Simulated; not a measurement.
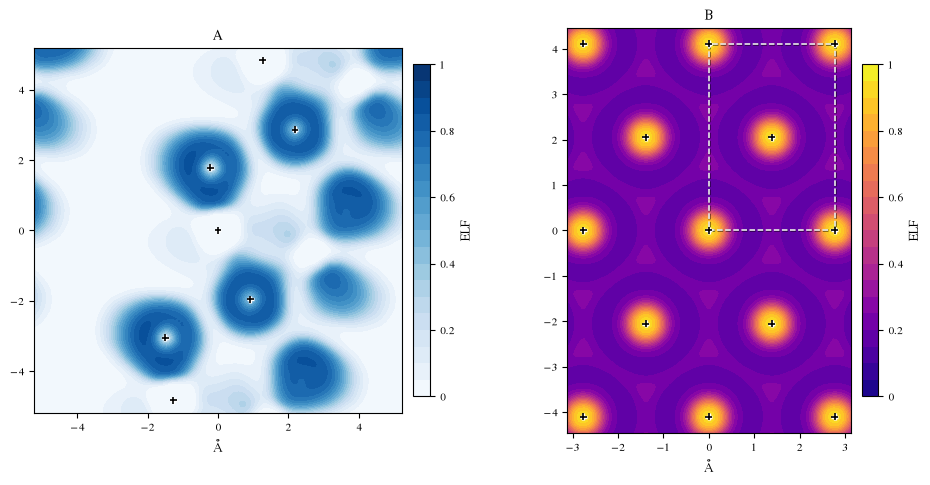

The electron localisation function of 2 systems, each on a plane through atoms (crosses mark nuclei in the plane).

Method: Kohn-Sham DFT of a periodic cell, LDA, built-in PAW.

System 1: Al₂O₃, the (111) plane of the conventional cell. Space group P-6m2; a cell that goes back to a database of computed crystals (as listed there, or changed since), not necessarily the ambient phase; not relaxed (largest force 0.5 eV/Å); computed pressure about −7 GPa in this cell.

```
Al O
1.0
     2.88432    0.00000    0.00000
    -1.44216    2.49790    0.00000
     0.00000    0.00000    9.33675
Al O
2 3
Direct
  0.00000 0.00000 0.85001
  0.00000 0.00000 0.14999
  0.33333 0.66667 0.77768
  0.66667 0.33333 0.00000
  0.33333 0.66667 0.22232
```

System 2: Cu, the (110) plane of the conventional cell. Space group I4/mmm; a cell that goes back to a database of computed crystals (as listed there, or changed since), not necessarily the ambient phase; computed pressure about −11 GPa in this cell.

```
Cu
1.0
     2.90470    0.00000    0.00000
     0.00000    2.90470    0.00000
     0.00000    0.00000    2.77039
Cu
2
Cartesian
  0.0000 0.0000 0.0000
  1.4523 1.4523 1.3852
```

Q: Which map belongs to which system?

A: Panel A is system 1, Al₂O₃: the plane holds Al and O. Al–O (1.80 Å): the ELF peaks at about 0.85 in the valence shell of O, 0.7 Å from its nucleus, and is about 0.85 at the midpoint. Panel B is system 2, Cu: the plane holds Cu. Cu–Cu (2.48 Å): the ELF is about 0.20 at the midpoint (no localised pair shows between them).

Wall times: LDA single point, 2.7 s on 2 threads of AMD EPYC 7R43 (Zen 3); LDA band structure (5 atoms), 10 s on 2 threads of Arm Neoverse V2. Launch command: `dft run input.yaml --threads 2 --pin off --max-ram 5632MiB --backend cpu --events-out ev --progress --plain --runs-dir out`. This isn't a like-for-like benchmark. The hosts were shared, and the program was a development build.
